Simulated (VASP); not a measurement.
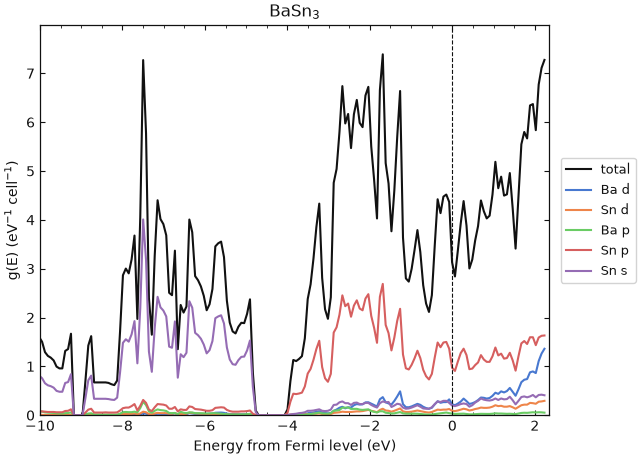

Density of states. Energies are counted from the Fermi level. The partial curves are projected inside the PAW spheres; the rest of the total lies in parts that aren't drawn and between the spheres.

This input was run:

POSCAR:
```
BaSn3                                   
1.0
    7.2503020319      0.0000000000     -0.0000000000
   -3.6251510159      6.2789457448     -0.0000000000
    0.0000000000      0.0000000000      5.3934063879
  Ba              Sn            
     2     6
Direct
     0.3333333332999970    0.6666666667000030    0.2500000000000000
     0.6666666667000030    0.3333333332999970    0.7500000000000000
     0.7161971521905300    0.8580985760952686    0.7500000000000000
     0.8580985760952686    0.7161971521905300    0.2500000000000000
     0.1419014239047314    0.8580985760952686    0.7500000000000000
     0.2838028478094700    0.1419014239047314    0.2500000000000000
     0.1419014239047314    0.2838028478094700    0.7500000000000000
     0.8580985760952686    0.1419014239047314    0.2500000000000000
```

INCAR.step1:
```
SYSTEM = BaSn3
  PREC = Accurate
  ENCUT = 520
  EDIFF = 1E-6
  ISMEAR = 1
  SIGMA = 0.1
  LREAL = .False.
  LASPH = .True.
  NELM = 80
  ALGO = Normal
  ISIF = 2
  LWAVE = .False.
  LCHARG = .True.
  GGA = PE
  NBANDS = 62
  KPAR = 4
```

KPOINTS.step1:
```
regular mesh
0
Gamma
  6 6 7
  0 0 0
```

INCAR.step2:
```
SYSTEM = BaSn3
  PREC = Accurate
  ENCUT = 520
  EDIFF = 1E-6
  ISMEAR = -5
  SIGMA = 0.1
  LREAL = .False.
  LASPH = .True.
  NELM = 80
  ALGO = Normal
  ISIF = 2
  LWAVE = .False.
  LCHARG = .False.
  GGA = PE
  LORBIT = 11
  NBANDS = 62
  KPAR = 4
  NEDOS = 2001
  ICHARG = 11
```

KPOINTS.step2:
```
regular mesh
0
Gamma
  9 9 11
  0 0 0
```

System: BaSn₃, space group P6_3/mmc, 8 atoms in the cell.

Level of theory: PBE, VASP PAW PBE potentials, release 64 (Ba_sv, Sn_d), no spin polarisation, no spin-orbit coupling, 6×6×7 k mesh in the self-consistent step, 520 eV cutoff, Methfessel-Paxton smearing of 0.1 eV; code VASP.

What is the density of states at the Fermi level?

Answer. It is a metal. The density of states at the Fermi level is about 3.8 per eV and cell (mean within 0.25 eV), or 0.48 per atom.

What carries the states at the Fermi level?

Answer. By projected weight, the states within 0.3 eV of the Fermi level are Sn p (65 %), Ba d (14 %) and Sn s (12 %).

The density of states was taken on a 9×9×11 mesh with the tetrahedron method. Spin-orbit coupling is left out, which matters for Ba and Sn. The cell was derived from a database entry in an earlier step, so it needn't be the measured one.

The VASP run behind this (8 atoms in its input) took 5.6 min of wall time on 4 MPI ranks of AMD EPYC 7R43 (Zen 3). Launch command: `mpirun -np 4 vasp_std > vasp.out`. The host was shared, so the time is rough.
